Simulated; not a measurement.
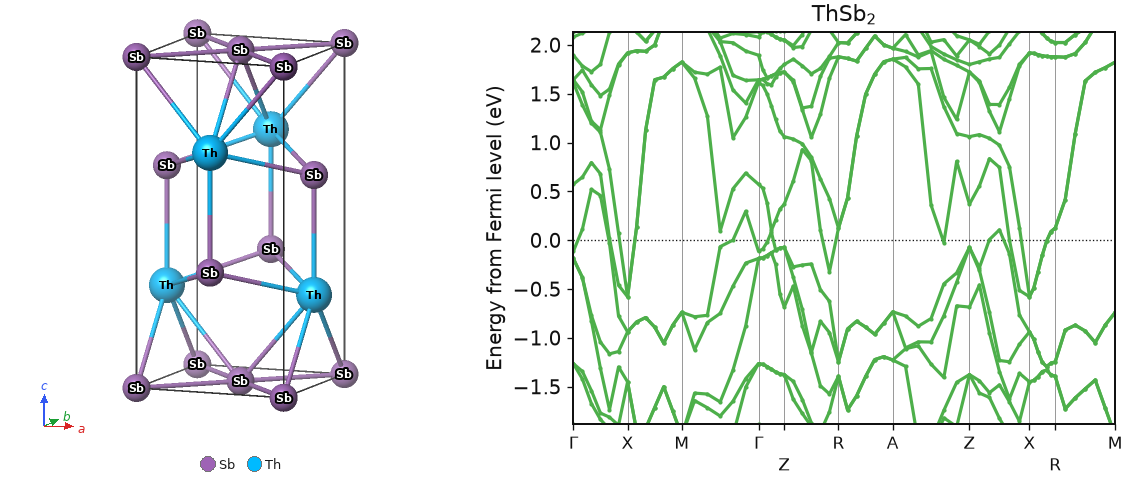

Band structure of ThSb₂, space group P4/nmm (No. 129), 6 atoms in the cell, a database entry, rescaled, beside the structure. Computed with an electronic-structure code: DFT with r2SCAN, PAW plane waves, no spin polarisation, 6×6×3 k mesh, 500 eV cutoff. Energies are counted from the Fermi level. The path runs straight from each named point to the next. The path has few k points, so lines between them are rough.

A metal: bands cross the Fermi level along this path. The last band that the electron count would fill rises to 0.52 eV above the Fermi level between Γ and X, leaving holes there, and the next band dips to 0.58 eV below it at X, holding electrons: an overlap of 1.10 eV. At Γ the nearest levels lie 0.11 eV below and 0.57 eV above the Fermi level.

Spin-orbit coupling is left out, which matters for Th.

The run behind this (6 atoms in its input) needed 39 s of wall time on one thread (processor not recorded). The program was a development build.
